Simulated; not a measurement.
**Geometry relaxation, with input and output: W4HS8 (charge +1) (part 3 of 3)**

The same run, continued: W4HS8 (defect cell, 13 atoms in the cell, total charge +1); DFT PBE, scalar-relativistic, plane waves, PAW, no spin polarisation; cutoff 420 eV, 3×3×3 k-mesh, Gaussian smearing of 0.02 eV. The structure derives from a Materials Project entry. It belongs to a series of runs on one base structure; here: H interstitial, charge +1, atoms relaxed.

Geometry of the input (Å; fractional positions):
```
3.1877  5.5213  0.0000
6.3755  0.0000  0.0000
3.1877  1.8404  -7.4744
W  0.0007  0.0007  0.9980
W  0.0007  0.5007  0.9980
W  0.5007  0.0007  0.9980
W  0.5007  0.5007  0.9980
S  0.4041  0.4041  0.7878
S  0.4041  0.9041  0.7878
S  0.9041  0.4041  0.7878
S  0.9041  0.9041  0.7878
S  0.2639  0.2639  0.2082
S  0.2639  0.7639  0.2082
S  0.7639  0.2639  0.2082
S  0.7639  0.7639  0.2082
H  0.8233  0.8377  0.5044
```

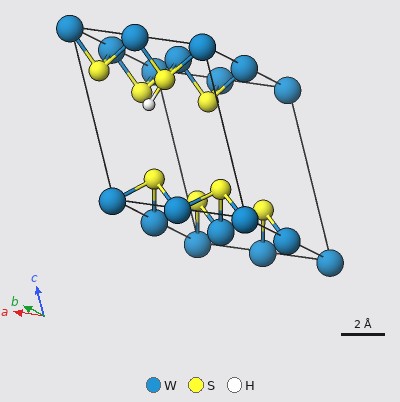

**Figure 1.** The geometry at step 11 of the log (ball-and-stick view of the cell of the calculation, seen at an oblique angle).

Trajectory as extended XYZ, continued:
```
13
Lattice="3.1877 5.5213 0.0000 6.3755 0.0000 0.0000 3.1877 1.8404 -7.4744" Properties=species:S:1:pos:R:3:forces:R:3 step=5 energy=-48787.75362
W     3.1861    1.8512   -7.3241    0.0219  -0.1682  -0.3673
W     6.3741    1.8441   -7.4157   -0.0024   0.1681   0.1143
W     4.7783    4.6117   -7.4149    0.1414  -0.0712   0.0724
W     7.9705    4.6121   -7.4148   -0.1384  -0.0667   0.0898
S     6.3745    3.6873   -5.8404   -0.0022  -0.0011   0.0012
S     9.5627    3.7812   -5.8079    0.0092   0.5213   0.4043
S     8.0336    6.4101   -5.8129   -0.0595   0.0152   0.0719
S    11.0884    6.4082   -5.8122    0.0072  -0.0226   0.1076
S     3.1868    1.8476   -1.5069   -0.0007   0.0018  -0.0689
S     6.3744    1.7906   -1.4981   -0.0018   0.3493   0.2151
S     4.7249    4.6403   -1.4990    0.2964  -0.1621   0.2009
S     8.0228    4.6397   -1.4988   -0.2970  -0.1603   0.2022
H     9.5897    5.3608   -4.5372    0.0261  -0.4036  -1.0453
13
Lattice="3.1877 5.5213 0.0000 6.3755 0.0000 0.0000 3.1877 1.8404 -7.4744" Properties=species:S:1:pos:R:3:forces:R:3 step=6 energy=-48787.98913
W     3.1858    1.8557   -7.3125    0.0289  -0.2890  -0.5105
W     6.3738    1.8496   -7.3982   -0.0054   0.2148  -0.0082
W     4.7803    4.6142   -7.3977    0.2100  -0.0905  -0.1172
W     7.9681    4.6147   -7.3975   -0.2004  -0.0793  -0.0840
S     6.3743    3.6905   -5.8225   -0.0038  -0.0028   0.0280
S     9.5627    3.7916   -5.7906    0.0073   0.8162   0.5954
S     8.0325    6.4135   -5.7987   -0.1226   0.0664   0.0871
S    11.0881    6.4108   -5.7976    0.0610   0.0288   0.1258
S     3.1867    1.8506   -1.4938   -0.0025   0.0112  -0.0177
S     6.3742    1.8017   -1.4822   -0.0009   0.2709   0.2514
S     4.7306    4.6405   -1.4830    0.2126  -0.1202   0.2207
S     8.0166    4.6398   -1.4828   -0.2132  -0.1194   0.2233
H     9.5930    5.3118   -4.7260    0.0289  -0.7073  -0.7952
13
Lattice="3.1877 5.5213 0.0000 6.3755 0.0000 0.0000 3.1877 1.8404 -7.4744" Properties=species:S:1:pos:R:3:forces:R:3 step=7 energy=-48788.28879
W     3.1856    1.8658   -7.3113    0.0190  -0.4468  -0.4476
W     6.3732    1.8622   -7.3855   -0.0070   0.1680  -0.0169
W     4.7879    4.6198   -7.3864    0.1704  -0.0269  -0.1781
W     7.9605    4.6208   -7.3851   -0.1571  -0.0122  -0.1366
S     6.3739    3.6962   -5.8070   -0.0046  -0.0142   0.0286
S     9.5632    3.8296   -5.7638   -0.0035   0.9052   0.6519
S     8.0248    6.4237   -5.7899   -0.3759   0.2835  -0.0189
S    11.0930    6.4189   -5.7882    0.3581   0.2912  -0.0099
S     3.1868    1.8565   -1.4886   -0.0024   0.0249   0.0081
S     6.3738    1.8232   -1.4659   -0.0003   0.1601   0.2409
S     4.7401    4.6416   -1.4684    0.0671  -0.0491   0.1654
S     8.0065    4.6411   -1.4682   -0.0676  -0.0489   0.1676
H     9.5974    5.1857   -4.8746    0.0038  -1.2346  -0.4545
13
Lattice="3.1877 5.5213 0.0000 6.3755 0.0000 0.0000 3.1877 1.8404 -7.4744" Properties=species:S:1:pos:R:3:forces:R:3 step=9 energy=-48788.68555
W     3.1883    1.8666   -7.3485    0.0151   0.0776  -0.0546
W     6.3750    1.8934   -7.3798    0.0058   0.0561  -0.0016
W     4.8028    4.6574   -7.3814    0.0133   0.0761   0.0259
W     7.9473    4.6580   -7.3803   -0.0171   0.0742   0.0276
S     6.3741    3.7198   -5.7979    0.0009   0.0006  -0.0115
S     9.5616    3.8598   -5.7640   -0.0150  -1.2761  -1.7320
S     7.9803    6.4843   -5.8010   -0.0682   0.0959  -0.0044
S    11.1480    6.4854   -5.8026    0.0455   0.0797   0.0054
S     3.1873    1.8867   -1.4862    0.0002   0.0017  -0.0400
S     6.3747    1.8715   -1.4444    0.0020   0.0526   0.1123
S     4.7576    4.6546   -1.4747    0.0291   0.0009  -0.0183
S     7.9929    4.6548   -1.4745   -0.0258   0.0018  -0.0187
H     9.5770    4.7927   -4.8478    0.0143   0.7587   1.7073
13
Lattice="3.1877 5.5213 0.0000 6.3755 0.0000 0.0000 3.1877 1.8404 -7.4744" Properties=species:S:1:pos:R:3:forces:R:3 step=10 energy=-48788.86706
W     3.1896    1.8656   -7.3782    0.0151   0.2940   0.1736
W     6.3760    1.9065   -7.3849    0.0090   0.0122  -0.0247
W     4.8069    4.6722   -7.3880   -0.0363   0.0800   0.1254
W     7.9438    4.6727   -7.3873    0.0269   0.0701   0.1127
S     6.3744    3.7325   -5.8022    0.0036   0.0024  -0.0236
S     9.5609    3.8249   -5.8063    0.0263   0.6299  -0.1406
S     7.9642    6.5083   -5.8138    0.1977  -0.1345   0.0420
S    11.1681    6.5112   -5.8161   -0.2448  -0.1734   0.0678
S     3.1876    1.8999   -1.4924    0.0007  -0.0195  -0.0482
S     6.3752    1.8916   -1.4472    0.0022   0.0038  -0.0035
S     4.7679    4.6606   -1.4881    0.0419   0.0116  -0.0903
S     7.9847    4.6611   -1.4878   -0.0388   0.0108  -0.0893
H     9.5676    4.6780   -4.6906   -0.0033  -0.7876  -0.1016
13
Lattice="3.1877 5.5213 0.0000 6.3755 0.0000 0.0000 3.1877 1.8404 -7.4744" Properties=species:S:1:pos:R:3:forces:R:3 step=11 energy=-48789.00685
W     3.1894    1.8799   -7.3783    0.0112   0.2340   0.2477
W     6.3767    1.9224   -7.3881    0.0046  -0.0041  -0.0934
W     4.8085    4.6948   -7.3900   -0.0237   0.0465   0.0735
W     7.9433    4.6951   -7.3895    0.0133   0.0372   0.0559
S     6.3753    3.7501   -5.8077    0.0036   0.0071   0.0002
S     9.5618    3.8153   -5.8416    0.0219   0.5521  -0.2589
S     7.9716    6.5225   -5.8128    0.1376  -0.0950   0.0347
S    11.1606    6.5243   -5.8142   -0.1744  -0.1225   0.0507
S     3.1881    1.9213   -1.4948    0.0014  -0.0424  -0.0379
S     6.3758    1.9108   -1.4503    0.0011   0.0053   0.0374
S     4.7676    4.6799   -1.4944    0.0817   0.0166  -0.0341
S     7.9859    4.6800   -1.4945   -0.0800   0.0154  -0.0310
H     9.5622    4.4885   -4.6269    0.0017  -0.6501  -0.0447
13
Lattice="3.1877 5.5213 0.0000 6.3755 0.0000 0.0000 3.1877 1.8404 -7.4744" Properties=species:S:1:pos:R:3:forces:R:3 step=12 energy=-48789.13034
W     3.1890    1.9004   -7.3610   -0.0013   0.0222  -0.0224
W     6.3767    1.9323   -7.3944   -0.0016   0.0477   0.0168
W     4.8140    4.7169   -7.3947    0.1168   0.0457  -0.0295
W     7.9379    4.7170   -7.3953   -0.1066   0.0455  -0.0181
S     6.3761    3.7623   -5.8128    0.0020   0.0203   0.0003
S     9.5637    3.8392   -5.9011   -0.0026   0.2405   0.5786
S     7.9822    6.5303   -5.8075    0.0153   0.0346   0.0413
S    11.1472    6.5304   -5.8075   -0.0224   0.0353   0.0448
S     3.1882    1.9312   -1.5014   -0.0008   0.0026  -0.0333
S     6.3761    1.9266   -1.4445    0.0013   0.0021  -0.0553
S     4.7719    4.6985   -1.4944   -0.0379   0.0646  -0.0078
S     7.9816    4.6984   -1.4942    0.0358   0.0641  -0.0080
H     9.5623    4.3016   -4.5741    0.0020  -0.6241  -0.5072
13
Lattice="3.1877 5.5213 0.0000 6.3755 0.0000 0.0000 3.1877 1.8404 -7.4744" Properties=species:S:1:pos:R:3:forces:R:3 step=13 energy=-48789.21637
W     3.1889    1.9142   -7.3675   -0.0020  -0.0123  -0.0512
W     6.3767    1.9519   -7.3947   -0.0010   0.0262   0.0222
W     4.8168    4.7360   -7.3920    0.0624   0.0249  -0.0214
W     7.9357    4.7360   -7.3921   -0.0585   0.0235  -0.0198
S     6.3762    3.7819   -5.8108    0.0022   0.0147   0.0023
S     9.5640    3.8262   -5.9164   -0.0033   0.1537   0.3179
S     7.9832    6.5518   -5.8052    0.0049   0.0207   0.0229
S    11.1458    6.5517   -5.8052   -0.0077   0.0225   0.0242
S     3.1886    1.9520   -1.5021   -0.0002   0.0092  -0.0082
S     6.3763    1.9476   -1.4461    0.0004  -0.0011  -0.0148
S     4.7750    4.7169   -1.4956   -0.0240   0.0272  -0.0083
S     7.9783    4.7168   -1.4956    0.0233   0.0270  -0.0082
H     9.5613    4.1021   -4.5597    0.0036  -0.3359  -0.2580
13
Lattice="3.1877 5.5213 0.0000 6.3755 0.0000 0.0000 3.1877 1.8404 -7.4744" Properties=species:S:1:pos:R:3:forces:R:3 step=14 energy=-48789.25764
W     3.1887    1.9286   -7.3795   -0.0021  -0.0047  -0.0123
W     6.3764    1.9706   -7.3939    0.0003   0.0081   0.0040
W     4.8193    4.7538   -7.3873    0.0139   0.0060  -0.0051
W     7.9333    4.7538   -7.3873   -0.0131   0.0041  -0.0058
S     6.3762    3.8005   -5.8072    0.0016   0.0057   0.0037
S     9.5641    3.8204   -5.9228   -0.0024   0.0384   0.0923
S     7.9808    6.5750   -5.8049   -0.0010   0.0055   0.0074
S    11.1475    6.5749   -5.8050    0.0009   0.0071   0.0072
S     3.1886    1.9725   -1.5001    0.0002   0.0035  -0.0057
S     6.3763    1.9691   -1.4457   -0.0002   0.0028  -0.0063
S     4.7783    4.7318   -1.4980   -0.0039   0.0072  -0.0057
S     7.9745    4.7317   -1.4980    0.0041   0.0074  -0.0057
H     9.5629    3.9022   -4.5532    0.0016  -0.0891  -0.0680
13
Lattice="3.1877 5.5213 0.0000 6.3755 0.0000 0.0000 3.1877 1.8404 -7.4744" Properties=species:S:1:pos:R:3:forces:R:3 step=15 energy=-48789.26155
W     3.1885    1.9345   -7.3843    0.0001   0.0021  -0.0016
W     6.3763    1.9776   -7.3937   -0.0001   0.0004  -0.0013
W     4.8199    4.7600   -7.3851   -0.0008  -0.0002  -0.0002
W     7.9326    4.7600   -7.3851    0.0008  -0.0001  -0.0003
S     6.3763    3.8074   -5.8055   -0.0002   0.0003   0.0000
S     9.5640    3.8193   -5.9221    0.0001  -0.0002  -0.0012
S     7.9794    6.5838   -5.8052    0.0002   0.0013   0.0000
S    11.1486    6.5838   -5.8052   -0.0003   0.0012  -0.0001
S     3.1885    1.9804   -1.4993    0.0000   0.0004   0.0013
S     6.3763    1.9775   -1.4457    0.0000   0.0004   0.0003
S     4.7796    4.7370   -1.4991    0.0006   0.0010   0.0010
S     7.9729    4.7370   -1.4991   -0.0005   0.0010   0.0012
H     9.5639    3.8267   -4.5536    0.0000  -0.0076   0.0009
13
Lattice="3.1877 5.5213 0.0000 6.3755 0.0000 0.0000 3.1877 1.8404 -7.4744" Properties=species:S:1:pos:R:3:forces:R:3 step=16 energy=-48789.26155
W     3.1885    1.9345   -7.3843    0.0001   0.0021  -0.0016
W     6.3763    1.9776   -7.3937   -0.0001   0.0004  -0.0013
W     4.8199    4.7600   -7.3851   -0.0008  -0.0002  -0.0003
W     7.9326    4.7600   -7.3851    0.0008  -0.0001  -0.0003
S     6.3763    3.8074   -5.8055   -0.0002   0.0003   0.0000
S     9.5640    3.8193   -5.9221    0.0001  -0.0002  -0.0010
S     7.9794    6.5838   -5.8052    0.0002   0.0013   0.0000
S    11.1486    6.5838   -5.8052   -0.0003   0.0012  -0.0001
S     3.1885    1.9804   -1.4993    0.0000   0.0004   0.0013
S     6.3763    1.9775   -1.4457    0.0000   0.0004   0.0003
S     4.7796    4.7370   -1.4991    0.0006   0.0010   0.0009
S     7.9729    4.7370   -1.4991   -0.0005   0.0010   0.0012
H     9.5639    3.8267   -4.5536    0.0000  -0.0076   0.0008
```

Key numbers:

- outcome: converged
- electrons treated: 104
- free energy: −48789.2616 eV
- Fermi energy: 8.776 eV
- gap on the k-point mesh: 1.59 eV
- final volume: 263.11 Å³
- largest force (length of the vector) at the end: 0.008 eV/Å
- hardware: 4 threads of Arm Neoverse V1, 24 GiB of memory available, shared host
- wall time: 2.2 min (CPU time 8.6 min)
- peak memory: 0.85 GiB

The cell is charged and computed with a neutralising background, so its energy and pressure depend on the cell and aren't those of a real crystal. Spin–orbit coupling is left out, which matters for W.
